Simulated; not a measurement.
**ZnO: 9 runs along one coordinate**

System: ZnO (Amm2, 4 atoms in the cell).
Method: DFT PBE+D3(BJ), scalar-relativistic, plane waves, PAW, no spin polarisation.

The 9 runs differ only in the geometry, by a shift of atoms along one path in a fixed cell. The shift s is measured from run 5: O3 moves along the Cartesian direction (0.00, 1.00, 0.00). The structure derives from a Materials Project entry.

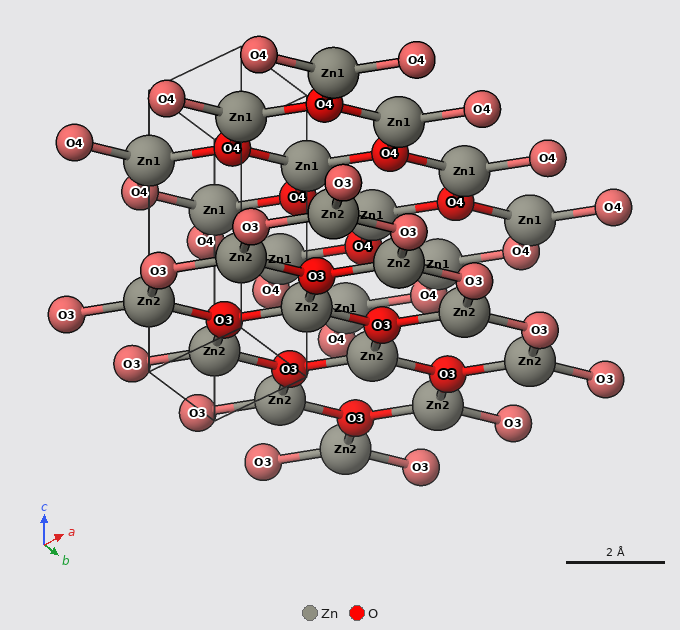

Figure 1. The structure of run 5 (ball-and-stick view of the cell of the calculation, repeated 2 × 3 × 1, seen at an oblique angle; neighbours outside the cell are drawn fainter; atoms are numbered from 1 in the order of the input).

**Input of run 5**
```yaml
crystal:
  lattice:
    - [3.2662751495, 0.0, 0.0]
    - [-1.6331375747, 2.8286772553, 0.0]
    - [0.0, 0.0, 6.1688483439]
  atoms:
    - { symbol: Zn, position: [0.0, 0.0, 0.75] }
    - { symbol: Zn, position: [0.0, 0.0, 0.25] }
    - { symbol: O, position: [0.3377523599, 0.6755047198, 0.25] }
    - { symbol: O, position: [0.6666666667, 0.3333333333, 0.75] }
basis:
  ecutwfc: 420
kpoints:
  mp_grid: { grid: [12, 12, 6] }
hamiltonian:
  xc: pbe
  dispersion: d3bj
scf:
  occupations: { method: gaussian, width: 0.05 }
output:
  forces: true
  stress: true
  eigenvalues: true
```

Command:
```bash
dft run input.yaml --threads 1 --pin off --max-ram 2560MiB --backend cpu --events-out ev --progress --plain --runs-dir out
```

Lattice vectors (Å) and fractional positions of run 5:
```
   3.266275    0.000000    0.000000
  -1.633138    2.828677    0.000000
   0.000000    0.000000    6.168848
Zn  0.000000  0.000000  0.750000
Zn  0.000000  0.000000  0.250000
O   0.337752  0.675505  0.250000
O   0.666667  0.333333  0.750000
```

Run 8 differs from it as follows:
```diff
-    - { symbol: O, position: [0.3377523599, 0.6755047198, 0.25] }
+    - { symbol: O, position: [0.3487999264, 0.6975998528, 0.25] }
```

**Results, with one run withheld**

| run | shift s of O3 (Å) | free energy per atom, from the lowest run given (meV) | pressure (GPa) | gap on the mesh (eV) | force along the path (eV/Å) |
| --- | --- | --- | --- | --- | --- |
| 1 | −0.1250 | 17.88 | 0.68 | 0.59 | 1.644 |
| 2 | −0.1000 | 9.18 | 0.36 | 0.61 | 1.153 |
| 3 | −0.0750 | 3.36 | 0.15 | 0.64 | 0.718 |
| 4 | −0.0500 | 0.09 | 0.03 | 0.67 | 0.336 |
| 5 | 0.0000 | 0.00 | 0.03 | 0.67 | −0.294 |
| 6 | 0.0250 | 2.66 | 0.13 | 0.64 | −0.551 |
| 7 | 0.0500 | 6.82 | 0.30 | 0.62 | −0.774 |
| 8 | 0.0625 | ? | ? | ? | ? |
| 9 | 0.0750 | 12.28 | 0.52 | 0.61 | −0.967 |

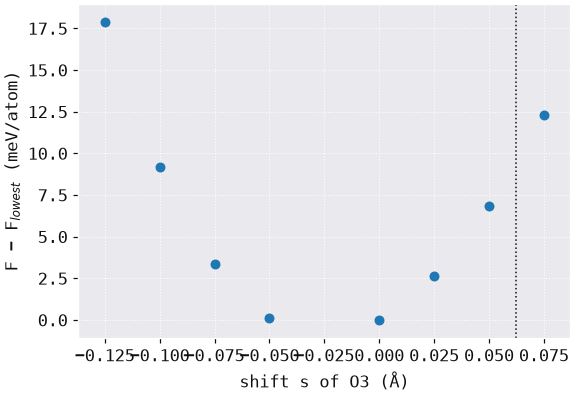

Figure 2. Free energy per atom of the runs given; the dotted line marks run 8.

Estimate the energy of run 8 from the others.

A cubic polynomial in the coordinate, fitted to the 8 runs given, misses them by at most 0.04 meV per atom. With x = s + 0.0250, it reads F = −0.98674 + 0.0013468 x + 1604.4 x² − 2799.7 x³ (meV per atom). At run 8 it gives 9.42 meV per atom, and the run itself gives 9.40. The slope of the fit gives a force −dF/ds of −0.866 eV/Å along the path (summed over the atoms that move), and the printed forces give −0.874 eV/Å. The fit has its minimum at s = −0.0250 Å. The gap on the mesh lies between 0.59 eV (run 1) and 0.67 eV (run 5); run 8 has 0.61 eV. These are gaps of this functional on this mesh, which can miss the band edges; they aren't the measured gap.

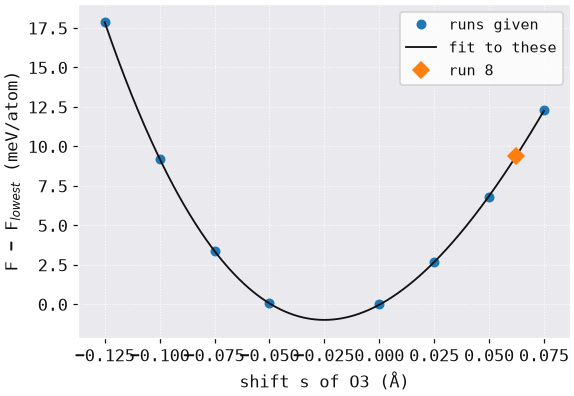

Figure 3. The fit and the withheld run.

**Output, shortened to warnings, some set-up lines, iterations and results (run 8)**
```
Basis set: ecut = 420 eV, 1125 PW (Γ), exchange–correlation on 48×48×90 points (8 copies of the dense FFT grid, shifted against one another)
Symmetry: 4 space group operations
k-points: 172 of 864 (time reversal used)
Initial density: superposition of atomic densities (neutral atoms: chi_scale 0, normalization atom), corrected by the library's trained network
[...]
SCF iter   1: F=—  HF=-7773.465278 eV  |F-HF|=—  |Δ(HF+E_count)|=         —  Δρ=3.91e-3  dr2=6.36e-3  ethr=1.77e-3  ⟨swp⟩=5.8  Hψ=16380  notcnv=0
SCF iter   2: F=—  HF=-7773.465525 eV  |F-HF|=—  |Δ(HF+E_count)|=   2.47e-4  Δρ=1.34e-3  dr2=3.77e-4  ethr=1.77e-5  ⟨swp⟩=2.0  Hψ=8713  notcnv=0
SCF iter   3: F=—  HF=-7773.465358 eV  |F-HF|=—  |Δ(HF+E_count)|=   1.67e-4  Δρ=9.12e-4  dr2=3.08e-4  ethr=1.05e-6  ⟨swp⟩=2.0  Hψ=6536  notcnv=0
SCF iter   4: F=—  HF=-7773.465331 eV  |F-HF|=—  |Δ(HF+E_count)|=   2.73e-5  Δρ=3.19e-4  dr2=6.58e-5  ethr=8.57e-7  ⟨swp⟩=2.8  Hψ=7065  notcnv=0
SCF iter   5: F=—  HF=-7773.465381 eV  |F-HF|=—  |Δ(HF+E_count)|=   5.01e-5  Δρ=1.17e-4  dr2=8.86e-6  ethr=1.83e-7  ⟨swp⟩=2.5  Hψ=6755  notcnv=0
SCF iter   6: F=—  HF=-7773.465386 eV  |F-HF|=—  |Δ(HF+E_count)|=   4.66e-6  Δρ=4.93e-5  dr2=1.56e-6  ethr=2.46e-8  ⟨swp⟩=2.4  Hψ=6920  notcnv=0
SCF iter   7: F=—  HF=-7773.465386 eV  |F-HF|=—  |Δ(HF+E_count)|=   5.25e-8  Δρ=1.65e-5  dr2=1.20e-7  ethr=4.33e-9  ⟨swp⟩=2.0  Hψ=6388  notcnv=0
SCF iter   8: F=—  HF=-7773.465386 eV  |F-HF|=—  |Δ(HF+E_count)|=   1.35e-7  Δρ=1.74e-5  dr2=1.00e-7  ethr=2.78e-10  ⟨swp⟩=5.5  Hψ=17308  notcnv=0
SCF iter   9: F=-7773.465386 eV  HF=-7773.465386 eV  |F-HF|=1.75e-10  |Δ(HF+E_count)|=   5.66e-8  Δρ=1.77e-6  dr2=2.43e-9  ethr=2.78e-10  ⟨swp⟩=4.3  Hψ=14010  notcnv=0
SCF 1 converged in 9 iterations: F = -7773.465386 eV  dr2 = 2.43e-9
SCF converged after 9 iterations
Free energy (F): -7773.465386 eV
Harris-Foulkes:  -7773.465386 eV  (|F-HF|=1.75e-10)
Internal energy: -7773.465386 eV  (E = F + TS)
E sigma→0 (E₀):  -7773.465386 eV
Fermi energy:    5.495120 eV
--- Per-component energies (eV) ---
  E_band       = -16.674234
  E_kinetic    = 609.339849
  E_local      = -4464.228334  (includes V_loc(G=0)·N_el)
  E_nonlocal   = 1330.747463
  E_hartree    = 1833.767297
  E_xc         = -419.410724
  E_vxc        = -288.899977  (∫ρ·V_xc dr)
  E_paw        = -3975.723353  (= ΣΔE_a)
  E_vpaw       = -871.171959  (= ΣTr[D̂ρ^β])
  E_aug_tail   = 0.004240  (compensation charges beyond the density's cutoff)
  E_ewald      = -2687.212794
  E_disp       = -0.749031  (pairwise vdW)
  E_smearing   = -0.000000  (= −TS)
  E_closure    = 0.000000  (closes the sum)
  Σ components = -7773.465386   (vs F -7773.465386, Δ=0.00e0)
--- Forces (eV/Å), atoms counted from 1 ---
  atom   1  Zn    -0.00000000    -0.00797645    -0.00000000
  atom   2  Zn     0.00000000     0.86487004    -0.00000000
  atom   3  O     -0.00000000    -0.87419018     0.00000000
  atom   4  O      0.00000000     0.01730042    -0.00000000
  max |Σ_I F_I| component: 3.83e-6 eV/Å
--- Stress (GPa, compression-positive) ---
        3.355388      -0.000000       0.000000
       -0.000000      -2.155298       0.000000
        0.000000       0.000000      -0.002169
  P = ⅓ Tr σ = 0.3993 GPa (3.993 kbar)
```

Time and hardware: 9 timed runs behind this (PBE+D3(BJ) single point; inputs of 4 atoms) needed 6.8 to 7.8 s of wall time each (median 7.5 s), on one thread of AMD EPYC 9R45 (Zen 5). The hosts were shared, and the program was a development build.
